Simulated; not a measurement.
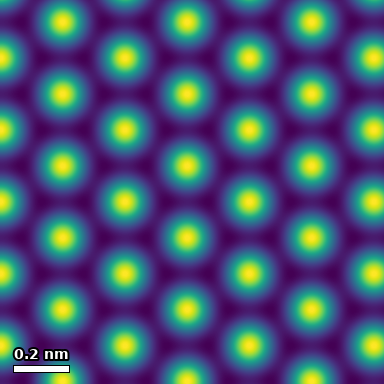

iDPC-like image of a crystal. Simulated as the projected potential of neutral atoms (B = 0.3 Å²) blurred by a 1.24 Å probe, the thin-sample limit of integrated differential phase contrast.

Question: What two-dimensional lattice does the image show, and how large is its cell?

Answer: The pattern repeats on a hexagonal net with a repeat of 2.6 Å.

Question: What is the plane group of the image?

Answer: p6mm: sixfold points with mirror lines through them.

Question: How many columns does the smallest repeating cell hold, and how many levels of brightness?

Answer: 1 column in the primitive cell of 5.9 Å², all of one brightness.

The crystal is Ti (Im-3m, No. 229) seen along [111]. Structure used: coordinates from a relaxation with DFT PBEsol, scalar-relativistic, plane waves, PAW.

The PBEsol cell relaxation behind this took 7.8 s of wall time on one thread (processor not recorded). The program was a development build.
